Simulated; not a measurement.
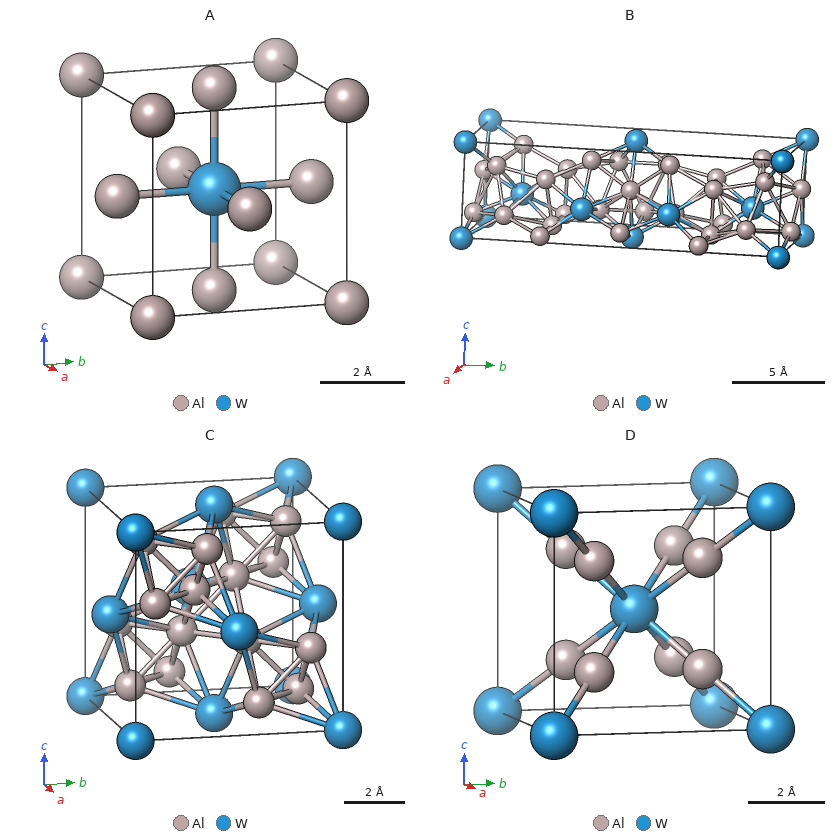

Four structures of Al₄W, each relaxed to rest (conventional cells in solid outline, small ones repeated, each panel with its own scale). Method: DFT PBE, scalar-relativistic, plane waves, PAW, without spin polarisation.

Give the type and space group of each panel.

A: 5 atoms a cell on a primitive cubic lattice, Pm-3m; B: 30 atoms a cell on a base-centred monoclinic lattice, Cm; C: 20 atoms a cell on a face-centred cubic lattice, F-43m; D: 10 atoms a cell on a body-centred cubic lattice, Im-3m.

Rank them by energy, lowest first.

B, then D (+180 meV/atom), C (+647 meV/atom) and A (+961 meV/atom), energies at zero smearing.

Collect the results in a table.

| panel | structure | E − E(lowest) (meV/atom) | volume (Å³/atom) | gap (eV) |
| --- | --- | --- | --- | --- |
| B | Cm | 0 | 16.2 | metal |
| D | Im-3m | 180 | 20.7 | 0.25 |
| C | F-43m | 647 | 18.6 | metal |
| A | Pm-3m | 961 | 23.9 | metal |

Some of these may be structure types tried for this composition rather than known phases, and the most stable form need not be among them. Gaps are taken on the k-mesh or band path of each run.

Run times: 4 timed runs behind this (PBE cell relaxation; inputs of 5 to 15 atoms) took 8.5 s to 3.3 min of wall time each, on 1 to 4 threads of Arm Neoverse V2 or Intel Xeon at 2.8 GHz (Skylake/Cascade Lake). The hosts were shared, and the program was a development build.
